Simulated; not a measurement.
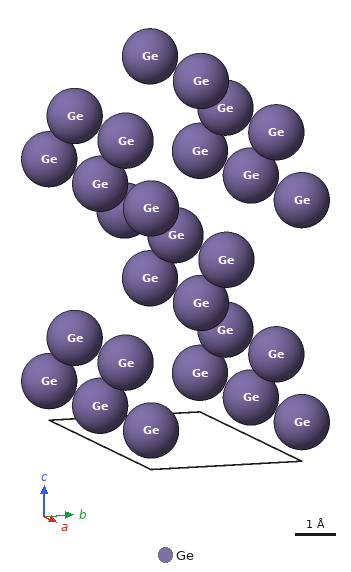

A slab of composition Ge (cut from the Fd-3m phase), before the relaxation. The picture is a spheres-only view of the 2 × 1 repeat of the cell, outlined in the plane, without the vacuum, seen slightly off an axis.

Case: (1 0 0) slab, atoms relaxed. The slab is the (1 0 0) face of Ge.

Level of theory: DFT r2SCAN, scalar-relativistic, plane waves, PAW.

Input
```yaml
crystal:
  lattice:
    - [4.0128347834, 0.0, 0.0]
    - [0.0, 4.0128347834, 0.0]
    - [0.0, 0.0, 23.5125080614]
  atoms:
    - { symbol: Ge, position: [0.0, 0.0, 0.318979157] }
    - { symbol: Ge, position: [0.5, 0.0, 0.379319438] }
    - { symbol: Ge, position: [0.5, 0.5, 0.439659719] }
    - { symbol: Ge, position: [0.0, 0.5, 0.5] }
    - { symbol: Ge, position: [0.0, 0.0, 0.560340281] }
    - { symbol: Ge, position: [0.5, 0.0, 0.620680562] }
    - { symbol: Ge, position: [0.5, 0.5, 0.681020843] }
basis:
  ecutwfc: 500
kpoints:
  mp_grid: { grid: [9, 9, 1] }
hamiltonian:
  xc: r2scan
scf:
  occupations: { method: gaussian, width: 0.05 }
output:
  forces: true
  eigenvalues: true
relax:
  adjacent_minimum: "off"
  f_tol: 0.02
  max_steps: 60
efield:
  axis: 3
  dipole_correction: true
```

**Predict the outcome.**

The energy falls by 9.0 meV per cell of the calculation in 2 geometry steps. Largest force component: 0.23 eV/Å at the start, 0.0065 eV/Å at the end. The largest moves relative to the structure's centre, 0.041 Å, are those of Ge1 and Ge7. Ge1 goes along the normal (−c). The lattice vectors keep their values. Among the contacts that change: Ge1–Ge2 2.457 → 2.477 Å, Ge2–Ge3 2.457 → 2.463 Å. The run took about 6 core-minutes on a shared host.
